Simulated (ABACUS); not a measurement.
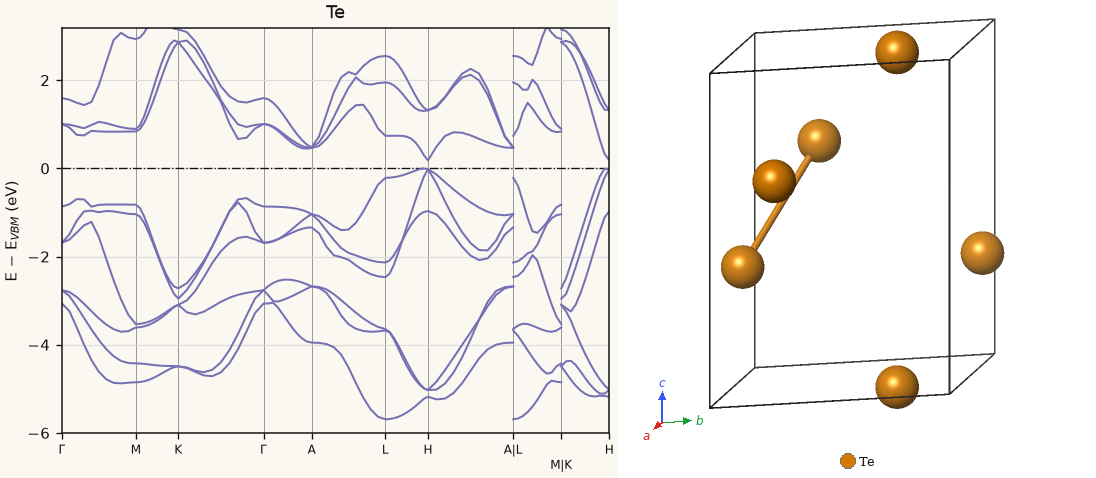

Band structure of Te, space group P3_121, 3 atoms in the cell (a = 4.454 Å, c = 5.924 Å (hexagonal axes)), beside the structure. Method: PBE, unnamed-code NC PBE, no spin polarisation, no spin-orbit coupling, 1129 eV cutoff, Fermi-Dirac smearing of 0.05 eV (ABACUS). Energies are counted from the top of the valence band.

The material is gapped. The gap along this path is 0.18 eV, from the valence-band top between L and H to the conduction-band bottom at H; the smallest direct gap, at H, is only slightly larger at 0.20 eV. At H the top valence band lies only 0.01 eV lower. The top valence band spans 2.7 eV and the lowest conduction band 2.7 eV. The direct gaps are 0.20 eV at H, 0.95 eV at L and 1.87 eV at Γ.

The density is read from an earlier self-consistent run, whose mesh may be coarse. Spin-orbit coupling is left out, which matters for Te. LDA, GGA and most meta-GGA functionals understate gaps.

Timing: the ABACUS run behind this (3 atoms in its input, one SCF iteration) needed 65 s (wall time) on 4 MPI ranks of Intel Xeon Platinum 8259CL (Skylake/Cascade Lake). Launch command: `OMP_NUM_THREADS=1 mpirun -np 4 abacus > log`. The host was shared with other jobs, which can slow a run.
